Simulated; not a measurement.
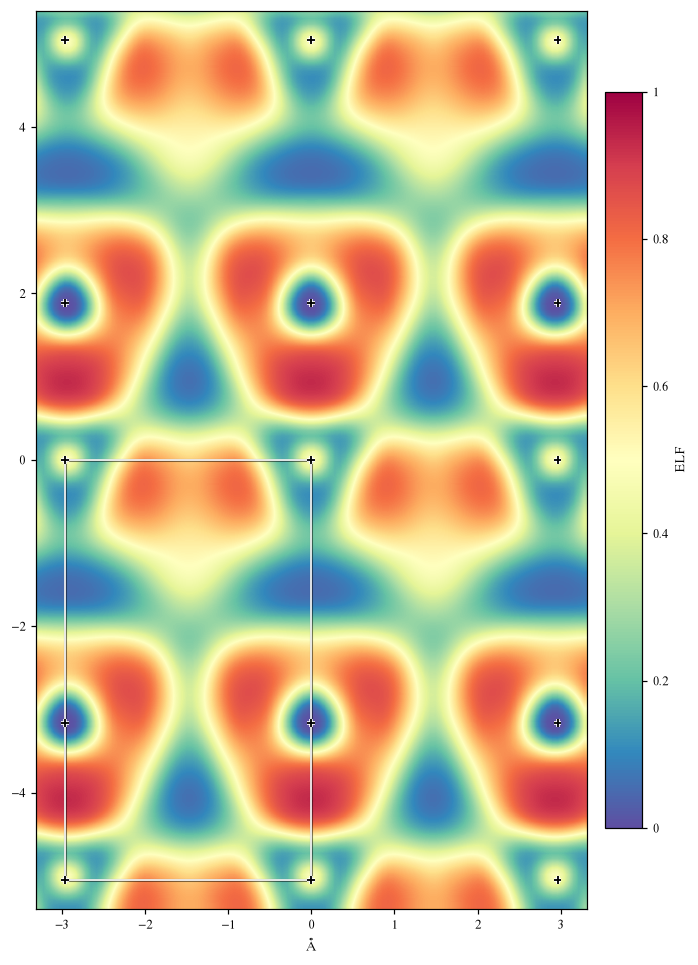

The ELF on a plane through atoms (crosses mark nuclei in the plane).

Method: DFT, PBE, plane waves, PAW.

Candidates:
A. SiC, a = 2.96 Å, b = 5.33 Å, c = 5.05 Å, α = 90.00°, β = 90.00°, γ = 90.00°. Space group Cmc2₁; a cell that goes back to a database of computed crystals (as listed there, or changed since), not necessarily the ambient phase; started from the database structure prototype, which need not be the ambient phase; changed on purpose from its base cell (uniaxial x strain -3.7%); computed pressure about 13 GPa in this cell.
B. MoSeS (slab), a = 3.22 Å, b = 3.22 Å, c = 30.29 Å, α = 90.00°, β = 90.00°, γ = 120.00°. Started from the 1T monolayer (Janus) prototype, which need not be the ambient phase; computed without spin polarisation.
C. SiGe, a = 4.18 Å, b = 4.18 Å, c = 5.52 Å, α = 90.00°, β = 90.00°, γ = 120.00°. Space group P6₃/mmc; started from the h-MgO (five-fold) prototype, which need not be the ambient phase.

### Which system is this?

Candidate A: SiC on the (010) plane of the conventional cell, which holds Si and C.

Wall time of the runs: PBE single point (2 runs, 4 atoms), 2 to 2.4 s each; PBE relaxation (3 atoms), 20 s. They ran on 4 threads of various Arm Neoverse and Intel Xeon processors. This isn't a like-for-like benchmark. The hosts were shared, so the times are rough. The program was a development build.
